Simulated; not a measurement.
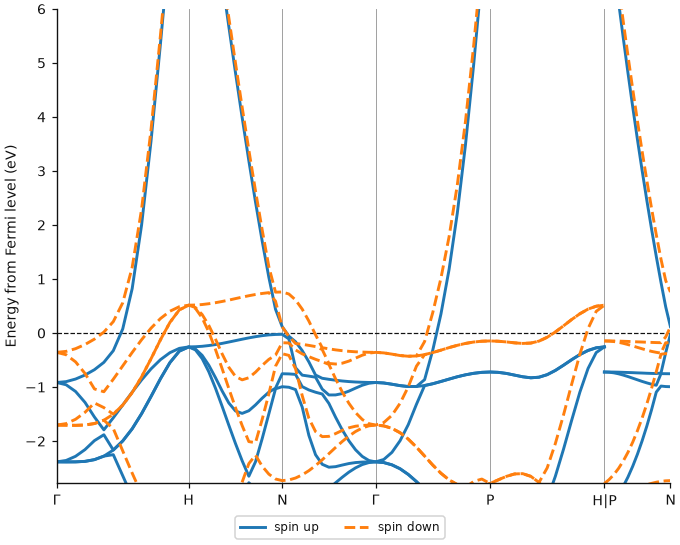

Band structure. Energies are counted from the Fermi level.

Which Bravais lattice do the labels of the path belong to?

Answer. A body-centred cubic lattice: the path Γ–H–N–Γ–P–H|P–N runs through the special points of its Brillouin zone.

Structure: bcc Ni, space group Im-3m (No. 229), 1 atom in the primitive cell; cubic a = 2.767 Å.

Computed with an electronic-structure code: PBEsol, built-in PAW, collinear spin, ferromagnetic start, no spin-orbit coupling, 13×13×13 k mesh, 420 eV cutoff, Fermi-Dirac smearing of 0.05 eV.

Does this material conduct, going by its bands?

Answer. A metal: bands cross the Fermi level along this path.

On which lines of the path do bands cross the Fermi level?

Answer. Bands cross the Fermi level on every line of the path.

The run ends ferromagnetic, with 0.59 μB a cell. The PAW data sets were made with another functional. This isn't the form of Ni at room conditions, which is fcc.

Time and hardware: the PBEsol band structure behind this took 2.7 s on 2 threads of Arm Neoverse V1, with a peak memory of 0.28 GiB. The host was shared, so the time is rough. The program was a development build.
